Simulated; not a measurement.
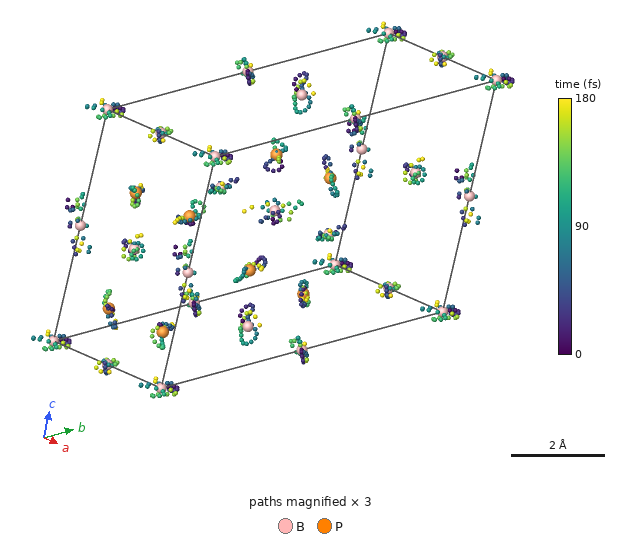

Molecular dynamics of a 16-atom cell of BP (set up in F-43m), 180 fs long. Dots mark each atom's position at evenly spaced times, coloured by time; spheres stand at the starting positions. The excursions are magnified 3 times. Seen slightly off an axis in the reduced simulation cell.

These are results of DFT PBE, scalar-relativistic, plane waves, PAW, not measurements. Settings: plane-wave cutoff 420 eV; k-point mesh 2 × 2 × 2; Fermi-Dirac smearing 0.0689 eV; volume 1.02 times that of the reference cell; constant energy (NVE); velocities drawn for 800 K; time step 6 fs.

Q: How do the atoms move?

A: In the second half of the run the atoms are, in the root-mean-square, this far from where they began (common drift taken out): B 0.10 Å, P 0.09 Å. That is small against the typical shortest distance between atoms in the first frame, about 2.0 Å: the atoms vibrate about their sites and the arrangement holds. The total energy moves between 0 and 12 meV per atom from its start, in jumps that begin near 0 fs. That is too much for reliable dynamics. The time step of 6 fs is long for the fastest vibrations here (lightest element boron).

The run took about 60 core-seconds on a shared host.
